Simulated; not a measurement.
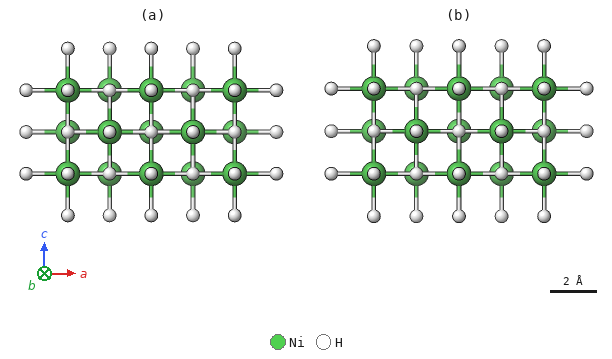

The structure of a crystal of NiH (a generated structure, set up in Fm-3m) (coarse preliminary run) before (left) and after (right) a relaxation, at one scale.

The picture is a ball-and-stick view of the conventional cell (4 times the calculation's cell), repeated 2 × 1 × 1 with one cell outlined, seen along the b axis. Lengths and directions refer to the drawn axes.

Case: Fe → Ni on all its sites, cell and atoms relaxed.

Computed with DFT PBE, scalar-relativistic, plane waves, PAW. (plane-wave cutoff 420 eV; k-point mesh 10 × 10 × 10; occupations gaussian; smearing width 0.1 eV; no spin polarisation; cell and atoms relaxed; force threshold 0.05 eV/Å; at most 60 steps)

Q: Describe what moved and what it gained.

A: Over 3 accepted moves (4 points after the start) the energy falls by 15.4 meV per atom. All forces vanish by symmetry, so only the cell relaxes. The pressure goes from 13.74 to 0.03 GPa. At 1 point the geometry stayed and the basis and grid were re-selected for the new cell (energy shift of 0.5 meV per atom at most each time). No atom moves by more than 0.005 Å relative to the cell. Cell: a = b = c 3.649 → 3.723 Å (+2.0 %). Volume +6.2 %. Among the contacts that change: H–Ni 1.824 → 1.862 Å. The space group stays Fm-3m (No. 225). The run took about 3 core-seconds on a shared host.
